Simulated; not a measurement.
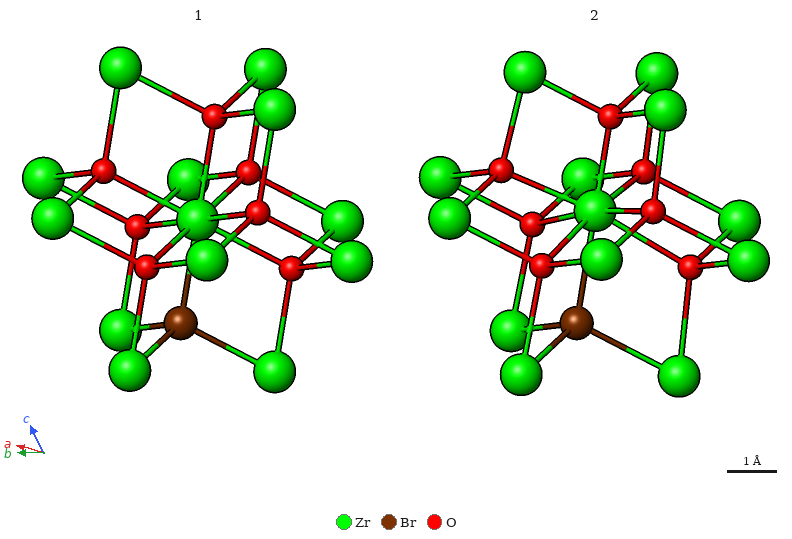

Two geometries of a defect cell of composition Zr8BrO15, drawn at one scale. One is the start of a relaxation, the other its converged end. A ball-and-stick model of the atoms within 4.2 Å of the atom that moves most (axes of the cell of the calculation (origin shifted)), seen from a free direction.

The calculation used an electronic-structure code, DFT, PBE, plane-wave PAW, default files, scalar-relativistic. (plane-wave cutoff 420 eV; k-point mesh 3 × 3 × 3; occupations fermi dirac; smearing width 0.01 eV; collinear spin; atoms relaxed in a fixed cell; force threshold 0.03 eV/Å; at most 40 steps)

Which geometry has the lower energy?

Answer. Structure 2 is the relaxed one. After 4 geometry steps the energy has fallen by 4.098 eV per cell of the calculation. Largest force component: 5.9 eV/Å at the start, 0.0047 eV/Å at the end. The largest moves, 0.20 Å, are those of Zr atoms. Largest moves by element: Zr 0.20 Å, O 0.07 Å. Br stays in place. The lattice vectors keep their values. Near-neighbour distances that change, for instance: Zr–Zr 3.585 → 3.263 Å, O–Zr 2.195 → 1.998 Å, Br–Zr 2.195 → 2.393 Å, O–Zr 2.195 → 2.303 Å. Bond angles that change, for instance: Zr–O–Zr 109.5° → 101.0°, Zr–O–Zr 109.5° → 116.1°, Zr–O–Zr 109.5° → 111.5°.

Limits of the set-up: the periodic images lie only 7.2 Å apart, so the values are limited by the cell's size.

Run time: the run behind this (24 atoms in its input) took 2.6 min of wall time on one thread of Arm Neoverse V1. Launch command: `dft run input.yaml --threads 1 --pin off --max-ram 3072MiB --backend cpu --events-out ev --progress --plain --runs-dir out`. The host was shared, so the time is rough. The program was a development build.
